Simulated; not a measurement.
# ZrS₃: geometry relaxation (part 1 of 2)

System: ZrS₃ (slab, 16 atoms in the cell).
Method: DFT PBE+D3(BJ), scalar-relativistic, plane waves, PAW, no spin polarisation.

The structure derives from a Materials Project entry. The input holds or restrains some coordinates. It belongs to a series of runs on one base structure; here: bilayer, upper layer turned by 180 degrees and shifted by (0, 0). Figures and captions count atoms from 1; the log counts them from 0 in places.

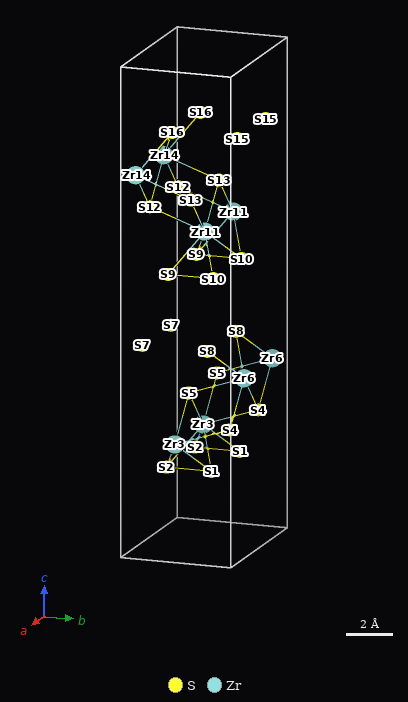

**Figure 1.** The structure as given in the input (ball-and-stick view of the 2 × 1 repeat of the cell, with the vacuum cut short, seen slightly off an axis; atoms are numbered from 1 in the order of the input). An atom can appear more than once, as a periodic image.

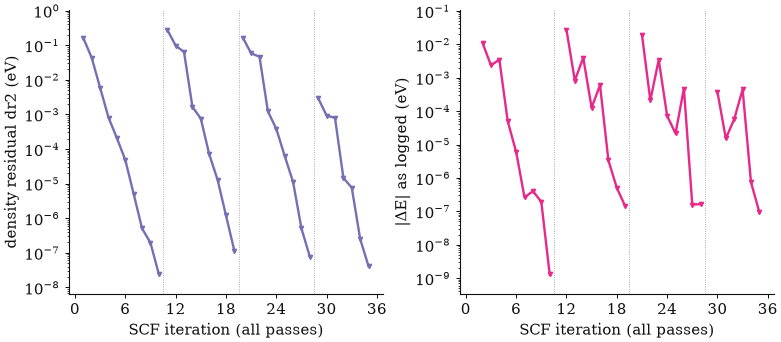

**Figure 2.** Convergence of the self-consistent field: density residual dr2 and size of the energy change against the SCF iteration. The dotted lines part the SCF passes of the relaxation: geometry steps, rejected trials and re-solves on a re-selected basis. The passes take 10, 9, 9 and 7 iterations.

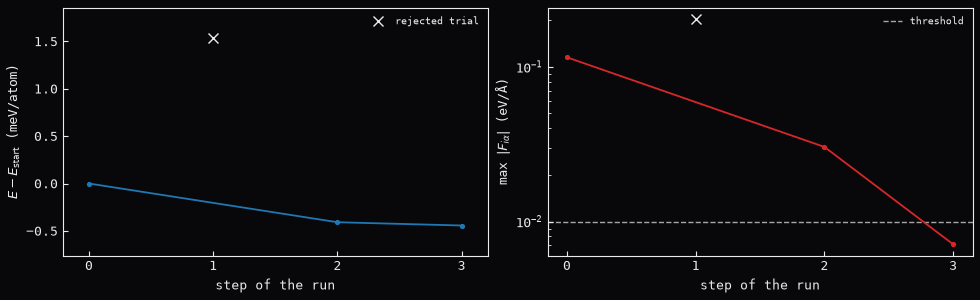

**Figure 3.** Progress of the restrained relaxation, step by step (the first geometry is step 0 here and step 1 in the log).

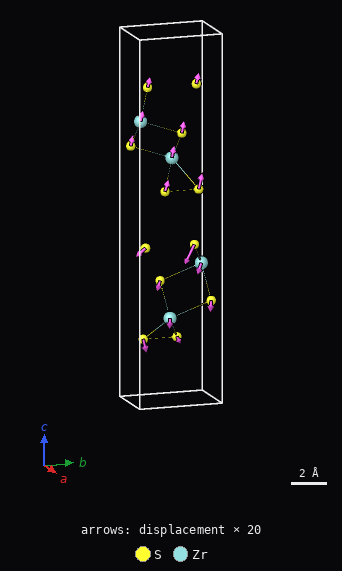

**Figure 4.** The starting structure with the displacements as pink arrows, magnified 20 times (ball-and-stick view of the cell of the calculation, with the vacuum cut short, seen slightly off an axis). After 3 geometry steps the energy has fallen by 0.4 meV per atom. The largest force component left free by the constraints goes from 0.12 to 0.0071 eV/Å. The line search rejected the trial step at point 1 (counted from 0) and went back. The largest move is that of S8, 0.070 Å. By element the largest moves are S 0.070 Å, Zr 0.042 Å. The cell stays as it was. Among the contacts that change: S10–Zr11 2.609 → 2.604 Å. (Atoms are counted from 1 in the order of the input.)

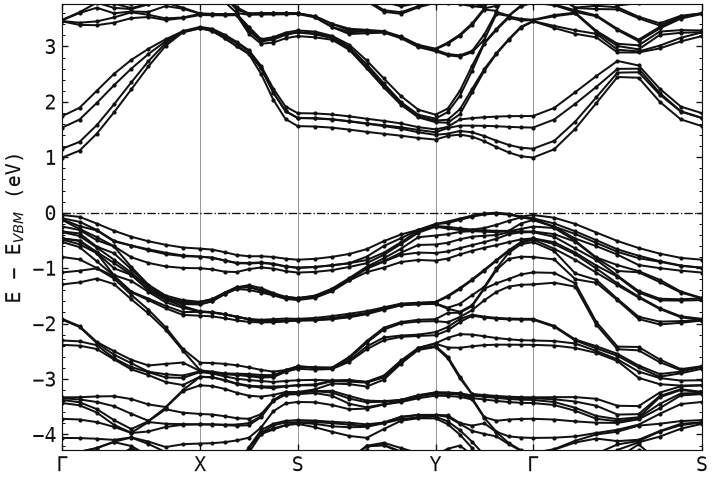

**Figure 5.** Band structure along Γ–X–S–Y–Γ–S, with energies from the valence-band top. There is a gap of 0.99 eV on this path.

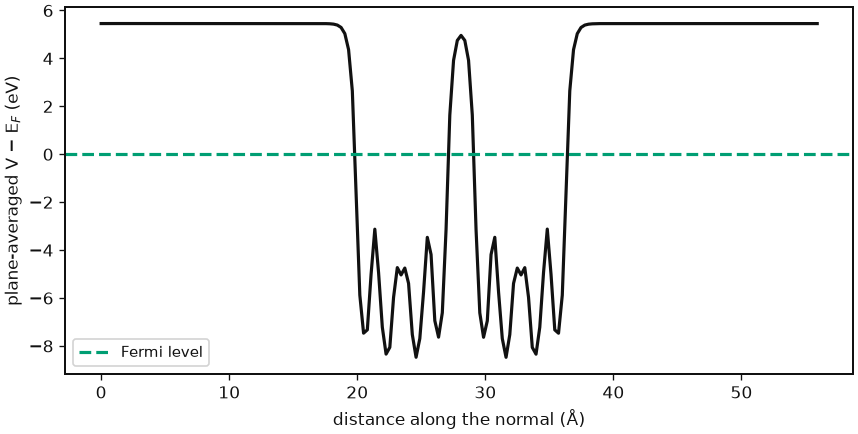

**Figure 6.** Plane average of the electrostatic potential energy of an electron across the cell, from the Fermi level. The vacuum level lies 5.45 eV above the Fermi level.

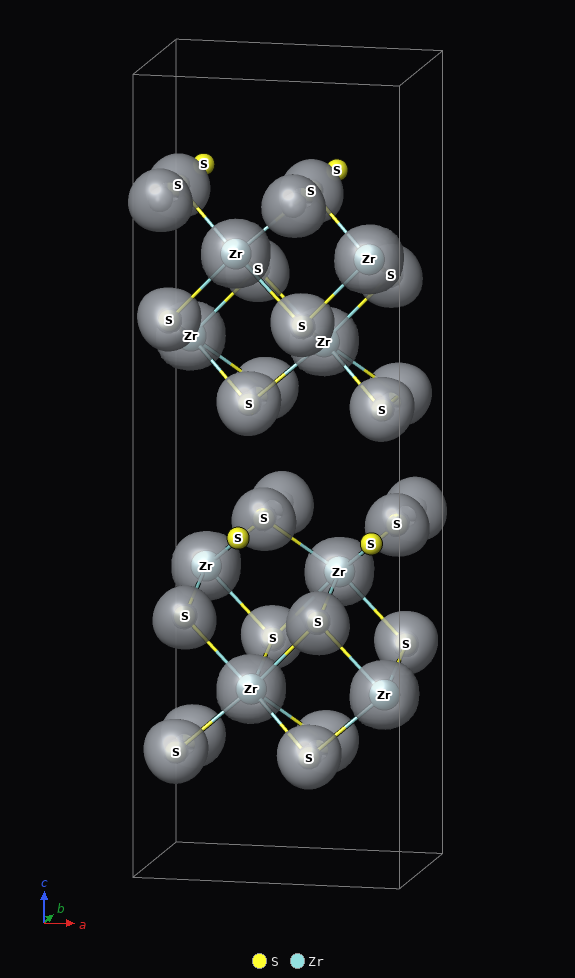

**Figure 7.** Isosurface of the valence pseudo-density at 0.8 e/Å³ (grey), seen slightly off an axis. Sticks mark near contacts. At this value the density breaks into separate islands; it holds about 50 % of the electrons treated as valence (semicore included). It is pinched off along the Zr–S (2.60 Å) and Zr–S (2.70 Å) contacts. On the grid the lowest density along these lines, outside the cores, is 0.92 e/Å³ (S–S, 2.08 Å), 0.41 e/Å³ (Zr–S, 2.60 Å) and 0.32 e/Å³ (Zr–S, 2.70 Å). In a PAW calculation such maps are meaningful between the atoms, not at the nuclei.

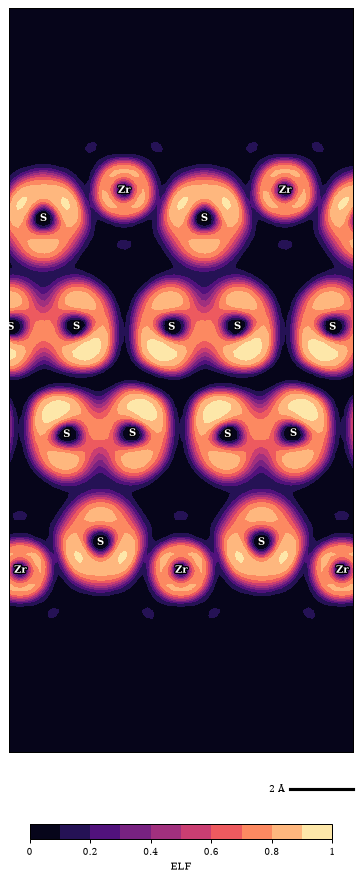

**Figure 8.** ELF on the (100) plane of the calculation cell, a cut from vacuum to vacuum. Atoms in the plane: Zr and S. Zr–S (2.70 Å): the ELF is about 0.40 at the midpoint. The strong features right at Zr lie inside the PAW spheres (semicore, d or f shells) and say nothing about bonding.

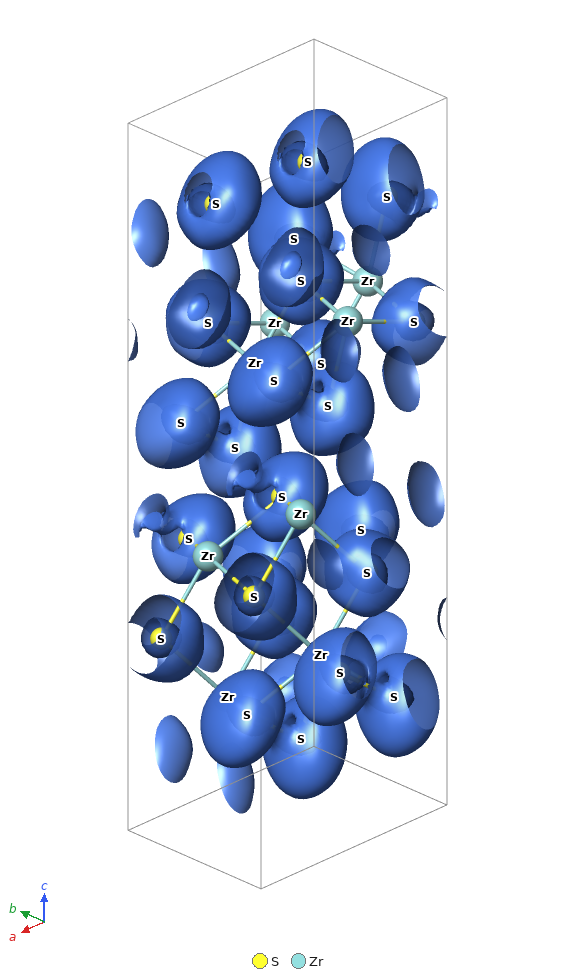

**Figure 9.** Isosurface of the ELF at 0.7 (blue), seen at an oblique angle. Only the valence region is drawn (cores and ρ < 0.01 e/Å³ removed). Sticks mark near contacts. Values along some short contacts: Zr–S (2.60 Å): the ELF is about 0.40 at the midpoint.

The input and output of the run follow.

The input
```yaml
crystal:
  lattice:
    - [3.6103770282, 0.0, 0.0]
    - [0.0, 5.1008303718, 0.0]
    - [0.0, 0.0, 56.2094205217]
  atoms:
    - { symbol: S, position: [0.25, 0.6326481571, 0.365638979] }
    - { symbol: S, position: [0.25, 0.2235730238, 0.3656776355] }
    - { symbol: Zr, position: [0.75, 0.4283282023, 0.3935687165] }
    - { symbol: S, position: [0.75, 0.9283398493, 0.4094013657] }
    - { symbol: S, position: [0.25, 0.4284088794, 0.4268831032] }
    - { symbol: Zr, position: [0.25, 0.9284205264, 0.4427157524] }
    - { symbol: S, position: [0.75, 0.1331757049, 0.4706068335] }
    - { symbol: S, position: [0.75, 0.7241005716, 0.4706454899] }
    - { symbol: S, position: [0.75, 0.3673518429, 0.5293545101] }
    - { symbol: S, position: [0.75, 0.7764269762, 0.5293931665] }
    - { symbol: Zr, position: [0.25, 0.5716717977, 0.5572842476] }
    - { symbol: S, position: [0.25, 0.0716601507, 0.5731168968] }
    - { symbol: S, position: [0.75, 0.5715911206, 0.5905986343] }
    - { symbol: Zr, position: [0.75, 0.0715794736, 0.6064312835] }
    - { symbol: S, position: [0.25, 0.8668242951, 0.6343223645] }
    - { symbol: S, position: [0.25, 0.2758994284, 0.634361021] }
  periodic: [true, true, false]
basis:
  ecutwfc: 420
kpoints:
  mp_grid: { grid: [8, 6, 1] }
  band_path:
    path:
      - [0, 0, 0]
      - [0.5, 0, 0]
      - [0.5, 0.5, 0]
      - [0, 0.5, 0]
      - [0, 0, 0]
      - [0.5, 0.5, 0]
    npoints: 8
hamiltonian:
  xc: pbe
  dispersion: d3bj
scf:
  occupations: { method: gaussian, width: 0.02 }
output:
  forces: true
  stress: true
  eigenvalues: true
  write_density: true
  write_potential: true
  elf: true
  volumetric_format: npy
relax:
  adjacent_minimum: "off"
  f_tol: 0.01
  max_steps: 50
  constraints: [{ sites: [0, 8], fix: xy }]
```

Command:
```bash
dft run input.yaml --threads 4 --pin off --max-ram 10240MiB --backend cpu --events-out ev --progress --plain --runs-dir out
```

The program's output
```
Warning: output.stress: scf.convergence.dr2_threshold = 1e-7 eV (the SCF's general default) is looser than the 1.6e-9 eV advised for a printed stress (1e-10 eV for each atom of the cell: 16). What an SCF threshold leaves in a stress goes as its square root, and in the free energy as the threshold itself, and one threshold admits the most on a small cell: of the crystals measured, under no hybrid functional and no lock of the moments, on runs that ended without the residual-converged pass, on stresses that held no estimate of that error, the worst erred by over 100 MPa in a component at 1e-7 eV an atom and by under 5 at 1e-10. Every solve of this run answers to scf.convergence.dr2_threshold, and the tensor of one is reported: a single SCF on the reported geometry and on this run's grids (its basis.xc_grid and basis.ecutrho_ratio typed), with scf.convergence.dr2_threshold at 1.6e-9 eV or tighter, prints it and tightens no other solve. Else set scf.convergence.dr2_threshold to 1.6e-9 eV or tighter. The threshold is an SCF's pass mark: one that does not reach it within its budget of iterations ends unconverged, or closes short of it on a stop that the run arms, and scf.convergence.dr2_threshold's page says what that costs each kind of run
Engine: dft, aarch64-unknown-linux-gnu
Pseudopotentials: kind: paw
Pseudopotential: S, paw, valence charge 6, recommended cutoff 420 eV (normal), S.paw
Pseudopotential: Zr, paw, valence charge 12, recommended cutoff 420 eV (normal), Zr.paw
Functional definition: PBE
  parameter kappa = 0.804
  parameter beta = 0.06672455060314922
  exchange = pbe_x(kappa = kappa, mu = beta*pi^2/3)
  correlation = pbe_c(beta = beta)
Crystal: 16 atoms, lattice volume = 1035.148 Å³
Basis set: ecut = 420 eV, 20155 PW (Γ), exchange–correlation on 50×72×768 points (8 copies of the dense FFT grid, shifted against one another)
Bands: 76, of which v1, the nominal top of the filled ones, is band 60 counted from 1 (59 counted from 0)
Symmetry: 2 space group operations
Space group: Pm (ITA 6), of the structure as read, at distance tolerance 1.0e-4 Å
k-points: 20 of 48 (time reversal used)
Non-local potential: S, projectors of the file, l = 0: 2, l = 1: 2, l = 2: 2
Non-local potential: Zr, projectors of the file, l = 0: 3, l = 1: 2, l = 2: 2, l = 3: 2
PAW form: soft (Blöchl's): semilocal exchange-correlation on the pseudo side does not see the compensation charge
PAW one-centre angular grid: S, 110 points (default); XC on 64 Gauss nodes
PAW one-centre angular grid: Zr, 590 points (default); XC on 64 Gauss nodes
Initial density: superposition of atomic densities (neutral atoms: chi_scale 0, normalization atom), corrected by the library's trained network
Initial wavefunctions: pseudopotential atomic-orbital guess
Functional: x = pbe(κ = 0.804, μ = 0.2195149727645171), c = pbe(β = 0.06672455060314922)
SCF iter   1: F=—  HF=-27584.839972 eV  |F-HF|=—  |Δ(HF+E_count)|=         —  Δρ=2.52e-3  dr2=1.60e-1  ethr=1.77e-3  ⟨swp⟩=10.9  Hψ=9104  notcnv=0  defer=25
preconditioner: auto → Resta (q_TF=auto, 1.905 Å⁻¹)  ε∞=2.6  [insulator: Δε(μ)=0.956 eV  Ē_g=8.461 eV  σ=0.020 eV  W_gap=1.00  n_scr=114 (ndim 8)  ℏωp=10.8 eV  f_vac=0.667  D(μ)=0.00/eV (n_scr^D=0)  ε∞_Penn≈2.6  vacuum switching on, ρ_ref=5.2e-3 e/Å³]
SCF iter   2: F=—  HF=-27584.829117 eV  |F-HF|=—  |Δ(HF+E_count)|=   1.09e-2  Δρ=1.51e-3  dr2=4.28e-2  ethr=1.34e-4  ⟨swp⟩=4.0  Hψ=3389  notcnv=0  defer=208
SCF iter   3: F=—  HF=-27584.826769 eV  |F-HF|=—  |Δ(HF+E_count)|=   2.35e-3  Δρ=8.41e-4  dr2=5.85e-3  ethr=3.56e-5  ⟨swp⟩=2.9  Hψ=2442  notcnv=0  defer=208
SCF iter   4: F=—  HF=-27584.830229 eV  |F-HF|=—  |Δ(HF+E_count)|=   3.46e-3  Δρ=2.60e-4  dr2=8.08e-4  ethr=4.87e-6  ⟨swp⟩=3.4  Hψ=3163  notcnv=0  defer=208
SCF iter   5: F=—  HF=-27584.830180 eV  |F-HF|=—  |Δ(HF+E_count)|=   4.94e-5  Δρ=8.08e-5  dr2=2.06e-4  ethr=6.73e-7  ⟨swp⟩=2.5  Hψ=2501  notcnv=0  defer=208
SCF iter   6: F=—  HF=-27584.830186 eV  |F-HF|=—  |Δ(HF+E_count)|=   6.05e-6  Δρ=3.66e-5  dr2=4.82e-5  ethr=1.72e-7  ⟨swp⟩=2.9  Hψ=2251  notcnv=0  defer=208
SCF iter   7: F=—  HF=-27584.830186 eV  |F-HF|=—  |Δ(HF+E_count)|=   2.60e-7  Δρ=1.51e-5  dr2=4.98e-6  ethr=4.01e-8  ⟨swp⟩=2.8  Hψ=2364  notcnv=0  defer=208
iter 8 did not close the SCF: its close was put off until two iterations running show no level that it waits for move by more than its bar (scf_convergence_deferred on its scf_iter line)
SCF iter   8: F=-27584.830187 eV  HF=-27584.830187 eV  |F-HF|=9.63e-9  |Δ(HF+E_count)|=   4.02e-7  Δρ=5.16e-6  dr2=5.04e-7  ethr=2.08e-9  ⟨swp⟩=27.2  Hψ=18638  notcnv=0
iter 9 did not close the SCF: its close was put off until two iterations running show no level that it waits for move by more than its bar (scf_convergence_deferred on its scf_iter line)
SCF iter   9: F=-27584.830187 eV  HF=-27584.830187 eV  |F-HF|=1.36e-7  |Δ(HF+E_count)|=   1.94e-7  Δρ=2.36e-6  dr2=1.95e-7  ethr=4.20e-10  ⟨swp⟩=11.0  Hψ=14054  notcnv=0
SCF iter  10: F=-27584.830187 eV  HF=-27584.830187 eV  |F-HF|=1.21e-8  |Δ(HF+E_count)|=   1.30e-9  Δρ=9.73e-7  dr2=2.39e-8  ethr=1.63e-10  ⟨swp⟩=10.3  Hψ=12291  notcnv=0
SCF 1 converged in 10 iterations: F = -27584.830187 eV  dr2 = 2.39e-8
  greatest PAW one-centre occupation: 0.995 electrons in one spin orbital (limit 2), on the Zr atom at site 5 (counted from 0), in its partial waves of l = 0
relax step   1: F+E_penalty+E_count = -27584.83018697 eV  Δ(F+E_penalty+E_count) = +0.000e0 eV  max|allowed force component| = 1.154e-1 eV/Å  Δτ_max = 0.0000 Å  (10 SCF iters, dr2 threshold 2.50e-6 eV, accepted)
Initial density: handed on by an earlier stage of this run
Initial wavefunctions: those handed on with the density
iter 1 solved again at ethr=2.31e-4 eV; its pass at ethr=3.10e-3 eV (dr2=2.77e-1 eV) is discarded
SCF iter   1: F=—  HF=-27584.838218 eV  |F-HF|=—  |Δ(HF+E_count)|=         —  Δρ=6.15e-3  dr2=2.80e-1  ethr=2.31e-4  ⟨swp⟩=2.0  Hψ=6647  notcnv=0  defer=207
preconditioner: auto → Resta (q_TF=auto, 1.905 Å⁻¹)  ε∞=2.6  [insulator: Δε(μ)=1.034 eV  Ē_g=8.501 eV  σ=0.020 eV  W_gap=1.00  n_scr=114 (ndim 8)  ℏωp=10.8 eV  f_vac=0.666  D(μ)=0.00/eV (n_scr^D=0)  ε∞_Penn≈2.6  vacuum switching on, ρ_ref=5.2e-3 e/Å³]
SCF iter   2: F=—  HF=-27584.810817 eV  |F-HF|=—  |Δ(HF+E_count)|=   2.74e-2  Δρ=2.96e-3  dr2=9.76e-2  ethr=2.31e-4  ⟨swp⟩=2.8  Hψ=1962  notcnv=0  defer=207
SCF iter   3: F=—  HF=-27584.809999 eV  |F-HF|=—  |Δ(HF+E_count)|=   8.19e-4  Δρ=1.70e-3  dr2=6.33e-2  ethr=8.13e-5  ⟨swp⟩=3.2  Hψ=2483  notcnv=0  defer=212
SCF iter   4: F=—  HF=-27584.806015 eV  |F-HF|=—  |Δ(HF+E_count)|=   3.98e-3  Δρ=3.20e-4  dr2=1.66e-3  ethr=5.28e-5  ⟨swp⟩=2.9  Hψ=2222  notcnv=0  defer=208
SCF iter   5: F=—  HF=-27584.806141 eV  |F-HF|=—  |Δ(HF+E_count)|=   1.27e-4  Δρ=1.63e-4  dr2=7.54e-4  ethr=1.39e-6  ⟨swp⟩=3.0  Hψ=2737  notcnv=0  defer=208
SCF iter   6: F=—  HF=-27584.805539 eV  |F-HF|=—  |Δ(HF+E_count)|=   6.03e-4  Δρ=6.22e-5  dr2=7.09e-5  ethr=6.28e-7  ⟨swp⟩=2.6  Hψ=2144  notcnv=0  defer=208
SCF iter   7: F=—  HF=-27584.805542 eV  |F-HF|=—  |Δ(HF+E_count)|=   3.37e-6  Δρ=2.29e-5  dr2=1.29e-5  ethr=5.90e-8  ⟨swp⟩=3.1  Hψ=2668  notcnv=0  defer=208
SCF iter   8: F=—  HF=-27584.805543 eV  |F-HF|=—  |Δ(HF+E_count)|=   5.07e-7  Δρ=7.30e-6  dr2=1.21e-6  ethr=1.08e-8  ⟨swp⟩=3.1  Hψ=2615  notcnv=0  defer=208
SCF iter   9: F=-27584.805543 eV  HF=-27584.805543 eV  |F-HF|=4.10e-8  |Δ(HF+E_count)|=   1.43e-7  Δρ=2.84e-6  dr2=1.15e-7  ethr=6.94e-10  ⟨swp⟩=25.8  Hψ=17949  notcnv=0
SCF 2 converged in 9 iterations: F = -27584.805543 eV  dr2 = 1.15e-7
relax step   2: F+E_penalty+E_count = -27584.80554285 eV  Δ(F+E_penalty+E_count) = +2.464e-2 eV  max|allowed force component| = 2.050e-1 eV/Å  Δτ_max = 0.1746 Å  (9 SCF iters, dr2 threshold 8.33e-7 eV, rejected (line search))
```

Run time: the PBE+D3(BJ) relaxation behind this (16 atoms in its input) took 6 min of wall time on 4 threads of Arm Neoverse V1, with a peak memory of 3.7 GiB. The host was shared, so the time is rough. The program was a development build.
